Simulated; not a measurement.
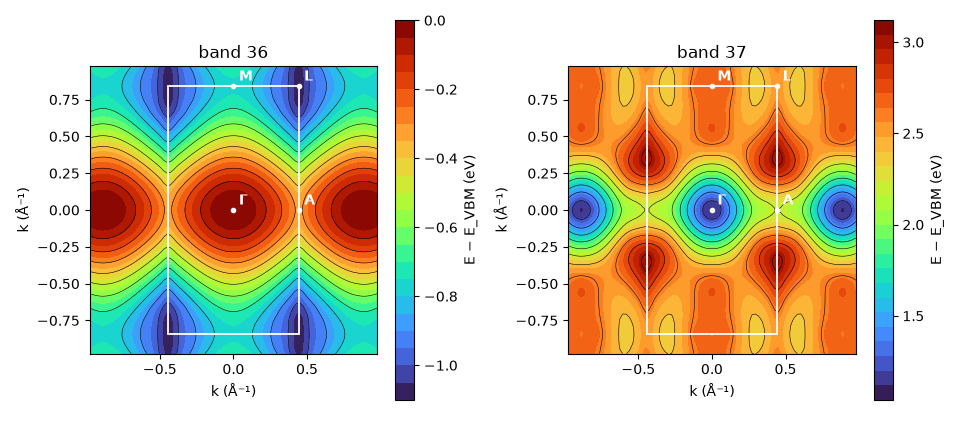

Two bands of CuI in space group P6_3mc over the plane through Γ, A and M: the highest mostly filled and the lowest mostly empty one.

All numbers here come from an electronic-structure code, DFT PBE, scalar-relativistic, plane waves, PAW; levels and slopes on a dense k mesh at the converged density. No spin polarisation. k mesh for the levels: 30×30×16. Cell and positions as given, without relaxation.

Give both levels and their distance at the named points.

| point | lower band (eV) | upper band (eV) | distance (eV) |
| --- | --- | --- | --- |
| Γ | 0.00 | 1.10 | 1.10 |
| A | −0.32 | 2.20 | 2.52 |
| M | −0.76 | 2.64 | 3.40 |
| L | −1.10 | 2.54 | 3.64 |

Where are the band edges of the whole zone?

The valence band has one maximum at Γ, two bands meeting there, with masses of 0.20 and 1.40 mₑ along x, 0.20 and 1.40 mₑ along y and 1.77 mₑ along z; the conduction band has one minimum at Γ, mass 0.16 mₑ in all directions. The gap is direct, 1.10 eV at this level of theory (semilocal functionals give gaps that are too small, and can reorder valleys that lie close).

Spin-orbit coupling, left out here, can change the gap, its kind, the place of the band edges and the masses, since the compound holds I.

Cost: the run behind this (4 atoms in its input) took 7.3 min (wall time) on one thread of Arm Neoverse V1, with a peak memory of 1.7 GiB. The command was `dft run input.yaml --threads 1 --pin off --max-ram 3072MiB --backend cpu --events-out ev --progress --plain --runs-dir out`. The host was shared with other jobs. The program was a development build.
